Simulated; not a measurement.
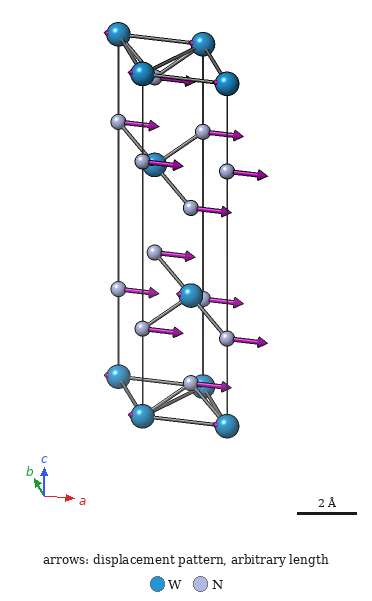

The lowest optical mode of solid WN2, space group R-3m (No. 166), at the zone centre. Displacements are drawn as purple arrows; their common scale and sign are arbitrary. The picture is a ball-and-stick view of the conventional cell (3 times the calculation's cell), seen from a free direction. Lengths and directions refer to the drawn axes.

All numbers below come from DFT LDA+D3(BJ), scalar-relativistic, plane waves, PAW.

The input:
```yaml
crystal:
  lattice:
    - [1.4845986002, 0.8571334014, 4.4168479933]
    - [-1.4845986002, 0.8571334014, 4.4168479933]
    - [0.0, -1.7142668029, 4.4168479933]
  atoms:
    - { symbol: W, position: [0.0, 0.0, 0.0] }
    - { symbol: "N", position: [0.2558532428, 0.2558532428, 0.2558532428] }
    - { symbol: "N", position: [0.7441467572, 0.7441467572, 0.7441467572] }
basis:
  ecutwfc: 420
kpoints:
  mp_grid: { grid: [12, 12, 12] }
hamiltonian:
  xc: lda
  dispersion: d3bj
scf:
  occupations: { method: gaussian, width: 0.01 }
output:
  eigenvalues: true
phonons:
  method: dfpt
  eigenvectors: true
```

Launched with:
```bash
dft run input.yaml --threads 1 --pin off --max-ram 3072MiB --backend cpu --events-out ev --progress --plain --runs-dir out
```

Is the structure stable against all modes at this point?

No. This is the E_u mode (doubly degenerate; one member of the set is drawn) at 33.2i meV, the lowest optical level, infrared-active by symmetry. The N sublattice moves against the W sublattice, along a; the kinetic energy is shared as N 87 %, W 13 %. In this calculation the crystal has no gap, so free carriers would screen its infrared response. The frequency is imaginary, so the structure is unstable against this distortion. Freezing in the drawn pattern lowers the space group from R-3m to C2 (No. 5).

The LDA+D3(BJ) phonon run behind this took 89 s on one thread of Intel Xeon Platinum 8488C (Sapphire Rapids), with a peak memory of 1.1 GiB. The host was shared with other jobs. The program was a development build.
